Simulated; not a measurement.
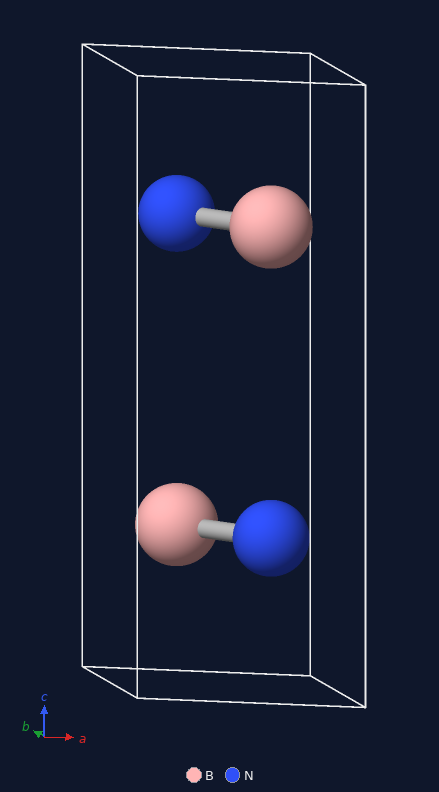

Crystal structure, ball-and-stick style, seen slightly off an axis. The edges of the conventional unit cell are marked. Cell: a = 2.51 Å, b = 2.51 Å, c = 6.61 Å, α = 90.00°, β = 90.00°, γ = 120.00°.

The structure comes from a measured structure from the Crystallography Open Database. Earlier steps of the study may have refined or changed the cell and positions. It was run through an electronic-structure code as a DFT input.

> Give a description of the structure.

The material is BN. The lattice is primitive hexagonal and the space group P6_3/mmc (No. 194). The cell has 4 atoms, namely 2 B, 2 N. B bonds to three N in a trigonal planar arrangement at about 1.4 Å. The neighbours of N are three B in a trigonal planar arrangement at about 1.4 Å. The contacts within bonding distance build BN layers parallel to (001).

All computed values are from DFT PBE+D3(BJ), scalar-relativistic, plane waves, PAW. Settings: wavefunction cutoff 420 eV, a 12×12×4 grid in reciprocal space, Gaussian smearing of 0.02 eV, no spin polarisation.

> How large a gap does the method give, if there is one?

An insulator at this level, with a gap of 4.23 eV, indirect.

> What are the atomic charges by Bader's partition?

B +2.22 e; N -2.22 e.

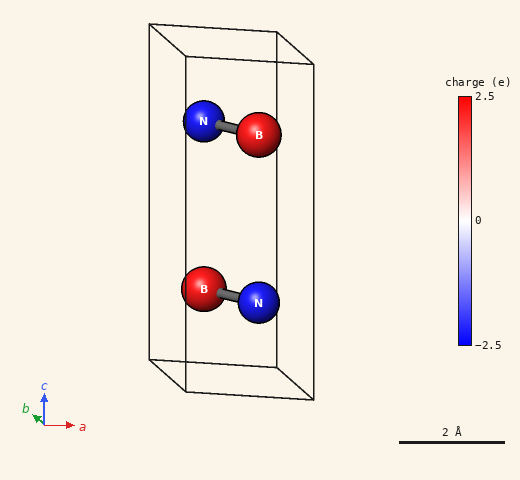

The atoms coloured by those charges. The run's cell of 4 atoms is drawn.

> Can this geometry be taken as optimised?

Yes. All forces vanish to within 0.01 eV/Å. The pressure is 0.0 GPa, close to zero.

Cost: a run of the PBE+D3(BJ) single point behind this (4 atoms in its input) took 65 s of wall time on one thread of Arm Neoverse N1. The command was `dft run input.yaml --threads 1 --pin off --max-ram 2560MiB --backend cpu --events-out ev --progress --plain --runs-dir out`. The host was shared, so the time is rough. The program was a development build.
